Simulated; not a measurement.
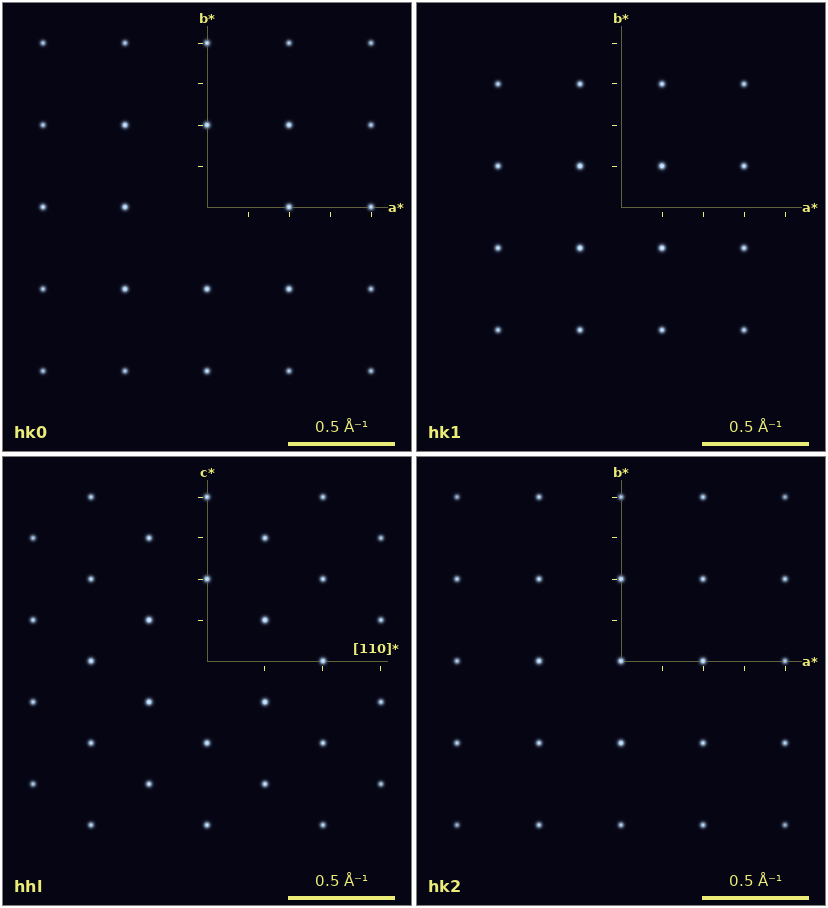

Simulated precession-type sections (X-rays; kinematic intensities, B = 0.5 Å²). The ticks mark integer indices of the conventional cell.

What cell do the layers give?

a* = 0.194, b* = 0.194, c* = 0.194 Å⁻¹; the cell is cubic with a = 5.15 Å.

List the systematic absences.

Reflections are present only under these conditions. hkl: h + k = 2n, h + l = 2n; hk0: h = 2n, k = 2n; hhl: h + l = 2n; h00: h = 2n. The lattice is face-centred (F).

Which space groups fit?

The intensities have Laue symmetry m-3m (the hk0 layer shows 4mm, hk1 shows 4mm). With these conditions the candidates are F432 (No. 209), F-43m (No. 216), Fm-3m (No. 225). Diffraction geometry alone does not choose among them; the structure has F-43m. The compound is BeSe. Structure: the geometry relaxed (final pressure about 1.4 GPa) with DFT, PAW plane waves, pbe.

Run time: the run behind this (2 atoms in its input) took 16 s on 2 threads of Arm Neoverse N1, with a peak memory of 0.32 GiB. The host was shared, and the program was a development build.
